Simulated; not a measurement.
# Band-structure calculation, with input and output: Cr2FeS4 (part 1 of 2)

System: Cr2FeS4 (14 atoms in the cell).
Method: DFT PBE+U, scalar-relativistic, plane waves, PAW, Ueff = 3.7 eV on Cr d; Ueff = 4 eV on Fe d, spin-polarised.

The structure derives from an entry of the Crystallography Open Database. Figures and captions count atoms from 1; the log counts them from 0 in places.

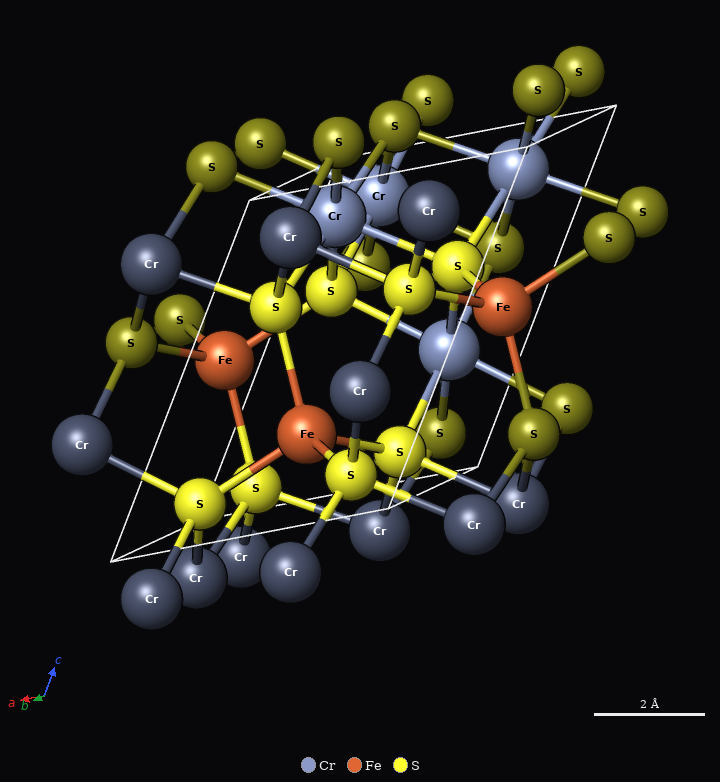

*The structure (ball-and-stick view of the reduced cell, seen at an oblique angle; neighbours outside the cell are drawn fainter).*

Near neighbours in the crystal (not all of them lie inside the picture): Cr has 6 S at 2.44 Å; Fe has 4 S at 2.40 Å; S has 3 Cr at 2.44 Å and 1 Fe at 2.40 Å.

**Key numbers**

```csv
quantity,value
outcome,converged
space group (tolerance 0.01 Å),I4₁/amd (141)
electrons treated,136
free energy,−29685.9095 eV
Fermi energy,8.254 eV
gap on the k-point mesh,0.90 eV
gap on the band path,0.90 eV
net moment of the cell,4.00 μB
integrated absolute moment,22.70 μB
pressure,0.00 GPa
largest force (length of the vector),0.003 eV/Å
hardware,"8 threads of AMD EPYC (Zen 3), 176 GiB of memory available, shared host"
wall time,2.7 min (CPU time 20 min)
peak memory,4.8 GiB
```

**Notes**

The program warns: no lower state was ruled out. Gaps of Fe, Co and Ni magnets come out somewhat low on these PAW datasets. A lower state was found for this cell.

**Input**
```yaml
crystal:
  lattice:
    - [0.0, 5.0890380115, 5.0996582605]
    - [5.0996582605, 0.0, 5.0996582605]
    - [5.0996582605, 5.0890380115, 0.0]
  atoms:
    - { symbol: Cr, position: [0.1253836405, 0.125, 0.1246163595], spin: 3.24 }
    - { symbol: Cr, position: [0.625, 0.1246163595, 0.125], spin: 3.24 }
    - { symbol: Cr, position: [0.125, 0.1253836405, 0.625], spin: 3.24 }
    - { symbol: Cr, position: [0.1246163595, 0.625, 0.1253836405], spin: 3.24 }
    - { symbol: Fe, position: [0.75, 0.75, 0.75], spin: -3.81 }
    - { symbol: Fe, position: [0.5, 0.5, 0.5], spin: -3.81 }
    - { symbol: S, position: [0.8859951031, 0.8863910276, 0.8852835424] }
    - { symbol: S, position: [0.9076696731, 0.3640048969, 0.3636089724] }
    - { symbol: S, position: [0.8863910276, 0.8859951031, 0.3423303269] }
    - { symbol: S, position: [0.3640048969, 0.9076696731, 0.3647164576] }
    - { symbol: S, position: [0.3423303269, 0.8852835424, 0.8863910276] }
    - { symbol: S, position: [0.3647164576, 0.3636089724, 0.3640048969] }
    - { symbol: S, position: [0.8852835424, 0.3423303269, 0.8859951031] }
    - { symbol: S, position: [0.3636089724, 0.3647164576, 0.9076696731] }
basis:
  ecutwfc: 420
  ecutrho_ratio: 4
kpoints:
  mp_grid: { grid: [4, 4, 4] }
  band_path:
    path:
      - [[0.0, 0.0, 0.0], [0.5, 0.5, 0.0], [0.25, 0.5, -0.25], [0.0, 0.5, 0.0], [0.0, 0.0, 0.0], [-0.5, 0.0, -0.5], [-0.37552227, 0.24895547, -0.37552227]]
      - [[0.37552227, 0.75104453, 0.37552227], [0.0, 0.0, 0.0]]
      - [[0.5, 0.5, 0.0], [0.5, 0.75104453, 0.25104453]]
      - [[-0.25104453, 0.24895547, -0.5], [-0.5, 0.0, -0.5]]
    npoints: 10
hamiltonian:
  xc: pbe
  hubbard:
    sites:
      - { species: Cr, l: d, u_eff: 3.7 }
      - { species: Fe, l: d, u_eff: 4.0 }
scf:
  occupations: { method: gaussian, width: 0.05 }
  lower_state_search: "off"
  n_extra_bands: 55
output:
  forces: true
  stress: true
  eigenvalues: true
  populations: true
  hubbard: { sites: [{ species: Cr, l: d }, { species: Fe, l: d }] }
  dos: { projected: true, de: 0.02, nscf_kmesh: { grid: [6, 6, 6] } }
  bader: false
magnetization:
  spin_polarized: true
checkpoint:
  read: start.run
  write: ck
  compress: false
  write_wavefunctions: false
  write_every: 100000
```

Launched with:
```bash
dft run input.yaml --threads 8 --pin off --max-ram 22528MiB --backend cpu --events-out ev --progress --plain --runs-dir out
```

**Output**
```
Warning: checkpoint.read: spin seed differs: saved 2fcf1d907e58…, current d2c31d473da8…; the loaded state replaces the seed-built initial guess (but the starting_ns of a DFT+U solve that opens without the state's occupation matrices), so the run may converge into the producing seed's basin, or, where the symmetry group that follows from this deck's starting moments and starting_ns does not hold the saved magnetisation, lose that magnetisation at its first build. Where atoms have moved since the state was saved, this difference can also decide whether moments are moved with them. A self-consistent run of this deck without the state starts from its starting moments and, under a DFT+U term, its starting_ns
Cr: projections on atomic orbitals take those of the free atom [Ne] 3s2 3p6 3d5 4s1, of charge +0.00 (hamiltonian.pseudopotentials.projection_atoms); the dataset's partial waves leave at most 7.0e-7 of an orbital's norm unspanned inside its sphere
Fe: projections on atomic orbitals take those of the free atom [Ne] 3s2 3p6 3d6 4s2, of charge +0.00 (hamiltonian.pseudopotentials.projection_atoms); the dataset's partial waves leave at most 1.1e-6 of an orbital's norm unspanned inside its sphere
S: projections on atomic orbitals take those of the free atom [Ne] 3s2 3p4, of charge +0.00 (hamiltonian.pseudopotentials.projection_atoms); the dataset's partial waves leave at most 1.6e-7 of an orbital's norm unspanned inside its sphere
scf.n_extra_bands = 55 over 68 filled bands (N_el = 136.0): the run solves 123 bands
Engine: dft, x86_64-unknown-linux-gnu
Pseudopotentials: kind: paw
Pseudopotential: Cr, paw, valence charge 14, recommended cutoff 420 eV (normal), Cr.paw
Pseudopotential: Fe, paw, valence charge 16, recommended cutoff 420 eV (normal), Fe.paw
Pseudopotential: S, paw, valence charge 6, recommended cutoff 420 eV (normal), S.paw
Functional definition: PBE
  parameter kappa = 0.804
  parameter beta = 0.06672455060314922
  exchange = pbe_x(kappa = kappa, mu = beta*pi^2/3)
  correlation = pbe_c(beta = beta)
Crystal: 14 atoms, lattice volume = 264.696 Å³
Basis set: ecut = 420 eV, 5065 PW (Γ), exchange–correlation on 100×100×100 points (8 copies of the dense FFT grid, shifted against one another)
Bands: 123, of which v1, the nominal top of the filled ones, is band 68 counted from 1 (67 counted from 0)
Symmetry: 8 space group operations
k-points: 13 of 64 (time reversal used)
Non-local potential: Cr, projectors of the file, l = 0: 3, l = 1: 2, l = 2: 3, l = 3: 1
Non-local potential: Fe, projectors of the file, l = 0: 3, l = 1: 2, l = 2: 3, l = 3: 1
Non-local potential: S, projectors of the file, l = 0: 2, l = 1: 2, l = 2: 2
PAW form: soft (Blöchl's): semilocal exchange-correlation on the pseudo side does not see the compensation charge
PAW one-centre angular grid: Cr, 590 points (default); XC on 64 Gauss nodes
PAW one-centre angular grid: Fe, 590 points (default); XC on 64 Gauss nodes
PAW one-centre angular grid: S, 110 points (default); XC on 64 Gauss nodes
Initial density: read from a saved state, or passed on in memory by an earlier SCF of this step, an earlier step, the calling program or the single point that the run made first
Stability of the state it starts from, as read at its close in the collinear treatment: not read negative (Ritz values of 1 − χ₀K, real part plus size of imaginary part, from 0.69 to 1.0, by its mixing steps under the symmetry group of the SCF that read it); nothing settles its magnetic order
Starting moments: Σ|m| = 20.58 μB on 6 of 14 sites; this step starts from the density that it was given
Initial wavefunctions: pseudopotential atomic-orbital guess
Functional: x = pbe(κ = 0.804, μ = 0.2195149727645171), c = pbe(β = 0.06672455060314922)
iter 1 solved again at ethr=1.13e-7 eV; its pass at ethr=3.10e-3 eV (dr2=1.53e-4 eV) is discarded
SCF iter   1: F=—  HF=-29685.909742 eV  |F-HF|=—  |Δ(HF+E_count)|=         —  Δρ=2.03e-7 (↑2.03e-7 ↓1.33e-7)  dr2=1.17e-10  dr2_m=1.40e-11  M=4.000 μB ∫|m|=22.696 μB  β_m=0.30  ethr=1.13e-7  ⟨swp⟩=5.4  Hψ=22127  notcnv=0  defer=1
eigensolver tolerance schedule: the retry pair's looser diagonalisation over-reported the residual by 1309876.64 of it (diagonalisation noise at an unbounded share of the residual, at the tolerance the schedule requests for it); recorded, not acted on — ethr = c·dr2/N_el stays at c = 1.0e-1
preconditioner: auto → Resta (q_TF=auto, 2.442 Å⁻¹)  ε∞=4.1  [insulator: Δε(μ)=0.904 eV  Ē_g=12.066 eV  σ=0.050 eV  W_gap=1.00  n_scr=58 (ndim 8)  ℏωp=21.4 eV  f_vac=0.027  D(μ)=0.00/eV (n_scr^D=0)  ε∞_Penn≈4.1]
spin=Collinear: Resta preconditioning applied to the charge; magnetization (m = ρ↑ − ρ↓) channel mixes plain (no charge-response kernel on spin).
SCF iter   2: F=—  HF=-29685.909545 eV  |F-HF|=—  |Δ(HF+E_count)|=   1.97e-4  Δρ=1.43e-7 (↑1.43e-7 ↓6.05e-8)  dr2=2.88e-11  dr2_m=1.06e-11  M=4.000 μB ∫|m|=22.696 μB  β_m=0.36  ethr=1.00e-12  ⟨swp⟩=9.1  Hψ=12897  notcnv=0
SCF iter   3: F=-29685.909545 eV  HF=-29685.909545 eV  |F-HF|=3.64e-11  |Δ(HF+E_count)|=  4.37e-11  Δρ=1.30e-7 (↑1.30e-7 ↓3.53e-8)  dr2=1.75e-11  dr2_m=9.90e-12  M=4.000 μB ∫|m|=22.696 μB  ethr=1.00e-12  ⟨swp⟩=1.0  Hψ=6557  notcnv=0
SCF 1 converged in 3 iterations: F = -29685.909545 eV  dr2 = 1.75e-11
  greatest PAW one-centre occupation: 1.004 electrons in one spin orbital (limit 2), on the Fe atom at site 4 (counted from 0), in its partial waves of l = 1
NSCF: frozen V_eff on 94 k-points
NSCF: frozen V_eff on 30 k-points
WARN: this result may not be the lowest state: it starts from a saved state, and a run that led to that state saw a lower one. See that run's warnings
SCF converged after 3 iterations
Magnetization: 4.0000 μB (70.0000 up, 66.0000 down)
Absolute magnetization: 22.6988 μB (∫|ρ↑−ρ↓|, with the PAW one-centre terms)
Spin contamination: 8.5046 ħ² per cell (⟨S²⟩ above its minimum at these occupations)
Per-site moments (μB) at R_I (Å): [(2.948262203355123, 1.0070826198356857), (2.948262203355122, 1.0070826198356857), (2.948262203355123, 1.0070826198356857), (2.948262203355122, 1.0070826198356857), (-3.463183653711458, 0.989562332766623), (-3.463183653711458, 0.989562332766623), (-0.17239081888972088, 0.989562332766623), (-0.1723908188897216, 0.989562332766623), (-0.1723908188897216, 0.989562332766623), (-0.17239081888972121, 0.989562332766623), (-0.17239081888972174, 0.989562332766623), (-0.1723908188897211, 0.989562332766623), (-0.17239081888972096, 0.9895623327666233), (-0.1723908188897216, 0.989562332766623)]
Free energy (F): -29685.909545 eV
Harris-Foulkes:  -29685.909545 eV  (|F-HF|=3.64e-11)
Internal energy: -29685.909545 eV  (E = F + TS)
E sigma→0 (E₀):  -29685.909545 eV
Fermi energy:    8.253684 eV
--- Per-component energies (eV) ---
  E_band       = -1933.318280
  E_kinetic    = 2894.905393
  E_local      = -15271.801613  (includes V_loc(G=0)·N_el)
  E_nonlocal   = 1010.622598
  E_hartree    = 6393.422496
  E_xc         = -1559.210380
  E_vxc        = -1698.878382  (∫ρ·V_xc dr)
  E_hubbard    = 9.406046  (on-site DFT+U / exact-exchange correction)
  E_vhub       = -40.700637  (the Hubbard potential's part of the band-sum identity)
  E_paw        = -12331.414201  (= ΣΔE_a)
  E_vpaw       = -1614.314267  (= ΣTr[D̂ρ^β])
  E_aug_tail   = 0.003529  (compensation charges beyond the density's cutoff)
  E_ewald      = -10831.843414
  E_smearing   = -0.000000  (= −TS)
  E_closure    = 0.000000  (closes the sum)
  Σ components = -29685.909545   (vs F -29685.909545, Δ=0.00e0)
--- Forces (eV/Å), atoms counted from 1 ---
  atom   1  Cr     0.00085442     0.00000000    -0.00085442
  atom   2  Cr     0.00085442    -0.00000000     0.00085442
  atom   3  Cr    -0.00085442     0.00000000    -0.00085442
  atom   4  Cr    -0.00085442     0.00000000     0.00085442
  atom   5  Fe    -0.00000000     0.00000000    -0.00000000
  atom   6  Fe     0.00000000     0.00000000     0.00000000
  atom   7  S      0.00068094    -0.00020157    -0.00245600
  atom   8  S      0.00245600    -0.00020157     0.00068094
  atom   9  S     -0.00068094     0.00020157    -0.00245600
  atom  10  S     -0.00245600     0.00020157     0.00068094
  atom  11  S      0.00068094     0.00020157     0.00245600
  atom  12  S      0.00245600     0.00020157    -0.00068094
  atom  13  S     -0.00068094    -0.00020157     0.00245600
  atom  14  S     -0.00245600    -0.00020157    -0.00068094
  max |Σ_I F_I| component: 6.94e-18 eV/Å
--- Stress (GPa, compression-positive) ---
        0.005221      -0.000000       0.000000
        0.000000      -0.000048      -0.000000
        0.000000      -0.000000       0.005221
  P = ⅓ Tr σ = 0.0035 GPa (0.035 kbar)
--- Band table (eV; the first three rows and the last of 26) ---
```
